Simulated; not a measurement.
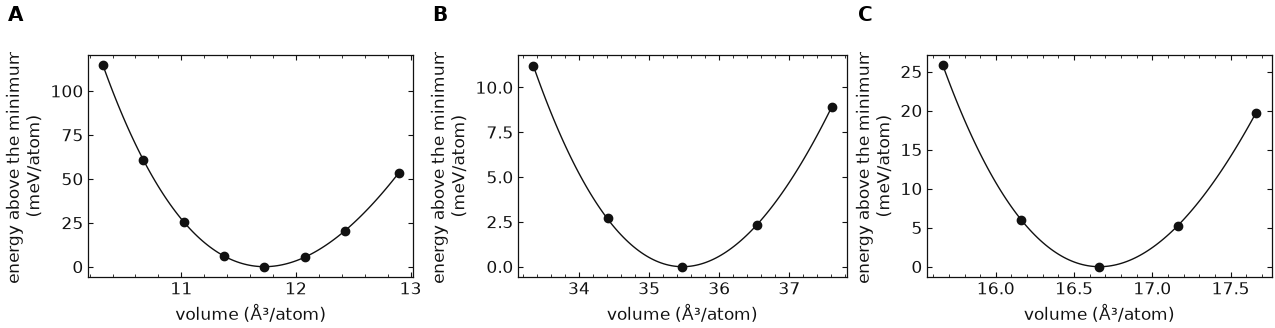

Each panel shows the energy above the minimum against volume for one of these solids: Ag, Fm-3m (No. 225); AlNi, Pm-3m (No. 221); CsPbCl₃, Pm-3m (No. 221).

Calculation: third-order Birch-Murnaghan fit to density functional energies at scaled volumes of the given relaxed cell, shape and atoms relaxed at each volume (as far as symmetry leaves them free); energies count from the fitted minimum; plane waves with PAW datasets, Γ-centred k mesh. Level: PBEsol, no spin polarisation.

> Match the panels to the solids.

A is AlNi (energy above the minimum from 0.0 meV/atom to 114.6 meV/atom, V0 11.73 Å³/atom, B0 173 GPa); B is CsPbCl₃ (energy above the minimum from 0.0 meV/atom to 11.2 meV/atom, V0 35.48 Å³/atom, B0 25 GPa); C is Ag (energy above the minimum from 0.0 meV/atom to 25.8 meV/atom, V0 16.66 Å³/atom, B0 120 GPa).

For AlNi, limits of the calculation: no spin polarisation, a magnetic state may lie lower.

Wall times, where recorded: PBEsol single point (15 runs), 1.9 to 6.2 s each on 1 to 2 threads; PBEsol cell relaxation (3 runs), 4.2 to 11 s each on 2 to 4 threads. They ran on various Arm Neoverse and Intel Xeon processors. This isn't a like-for-like benchmark. The hosts were shared with other jobs. The program was a development build.
